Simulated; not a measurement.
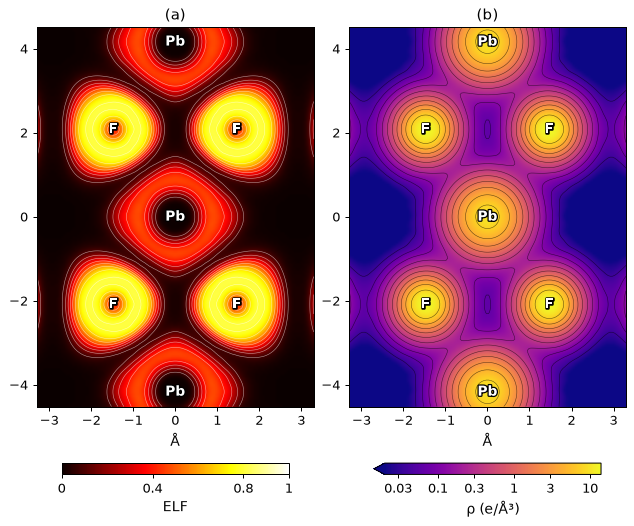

Figure. PbF₂. (a) electron localisation function; (b) valence electron density on the (011̄) plane of the conventional cell.

Space group Fm-3m (the run itself found Aea2); a cell that goes back to a database of computed crystals (as listed there, or changed since), not necessarily the ambient phase; started from the database structure prototype, which need not be the ambient phase.

These are results of DFT, r2SCAN+rVV10, plane waves, PAW, not measurements.

In a PAW calculation such maps are meaningful between the atoms, not at the nuclei.

Input file:

```
crystal:
  lattice:
    - [5.9628342134, 0.0, 0.0]
    - [0.0, 2.9814021681, 2.9813715874]
    - [0.0, -2.9814021681, 2.9813715874]
  atoms:
    - { symbol: Pb, position: [0.5, 0.9699007313, 0.9699007313] }
    - { symbol: Pb, position: [0.0, 0.4699007313, 0.4699007313] }
    - { symbol: F, position: [0.7500140151, 0.9699299815, 0.4699222872] }
    - { symbol: F, position: [0.2499859849, 0.4699222872, 0.9699299815] }
    - { symbol: F, position: [0.7499859849, 0.4699299815, 0.9699222872] }
    - { symbol: F, position: [0.2500140151, 0.9699222872, 0.4699299815] }
kpoints:
  mp_grid: { grid: [4, 6, 6] }
hamiltonian:
  xc: r2scan
  dispersion: rvv10
scf:
  occupations: { method: fermi_dirac, width: 0.02 }
relax:
  f_tol: 0.005
  cell: {}
output:
  write_density: true
  write_potential: true
  elf: true
  volumetric_format: npy
```

Command:

```sh
dft run input.yaml --threads 4 --pin off --max-ram 5529MiB --backend cpu --events-out ev --progress --plain --runs-dir out
```

Below, planes, directions and counts refer to the conventional cell (a = 5.89 Å, b = 5.89 Å, c = 5.89 Å, α = 90.00°, β = 90.00°, γ = 90.00°).

The fields are those of the run's last geometry, not of the input's.

### Interpret the plot.

The section cuts through Pb and F sites. Pb–F (2.55 Å): ρ at the midpoint is about 0.25 e/Å³; the ELF is about 0.10 at the midpoint (no localised pair shows between them). Between the atoms the lowest density in this plane is 0.004 e/Å³.

Time and hardware: the r2SCAN+rVV10 relaxation behind this (6 atoms in its input) took 19 s of wall time on 4 threads of AMD EPYC 9R45 (Zen 5), with a peak memory of 0.79 GiB. The host was shared with other jobs. The program was a development build.
